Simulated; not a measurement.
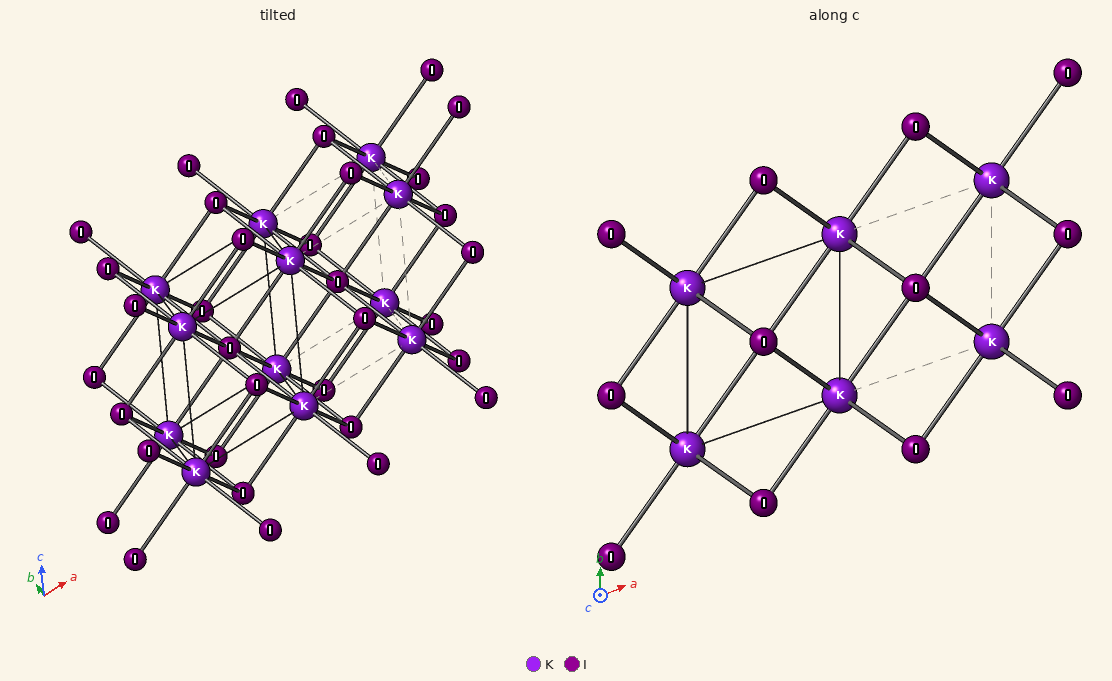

The figure gives a ball-and-stick picture of the atoms, viewed slightly off an axis and along the c axis. Shown are 2×1×1 repeats of the simulation cell, one of them outlined in solid lines. Some atoms of the next cells are drawn as well.

Input used:
```yaml
crystal:
  lattice:
    - [0.0, 3.5445661589, 3.5445661589]
    - [3.5445661589, 0.0, 3.5445661589]
    - [3.5445661589, 3.5445661589, 0.0]
  atoms:
    - { symbol: K, position: [0.0, 0.0, 0.0] }
    - { symbol: I, position: [0.5, 0.5, 0.5] }
kpoints:
  mp_grid: { grid: [4, 4, 4] }
hamiltonian:
  xc: pbe
scf:
  occupations: { method: fixed }
gw:
  n_empty_bands: 265
  ecut_chi: 120
  qp_bands: [v2, c2]
  qp_kpoints: band_edges
  screening: { model: contour_deformation }
```
Run as:
```sh
dft run input.yaml --threads 2 --pin off --max-ram 2211MiB --backend cpu --events-out ev --progress --plain --runs-dir out
```

Theory: G0W0 on PBE, plane waves, PAW. Numerical settings: a cutoff energy of 420 eV, 4×4×4 k-mesh, no spin polarisation.

Does it come out as a metal, or with a gap?

Answer. An insulator with a GW gap of 6.06 eV on the k-mesh; by the Kohn–Sham levels that the GW step starts from, with a gap of 3.94 eV, direct.

It goes back to a structure as deposited in the Crystallography Open Database. Earlier steps of the study may have refined or changed the cell and positions. The program was used for an electronic-structure calculation on it.

Timing: the run behind this (2 atoms in its input) needed 26 s of wall time on 2 threads (processor not recorded). The program was a development build.
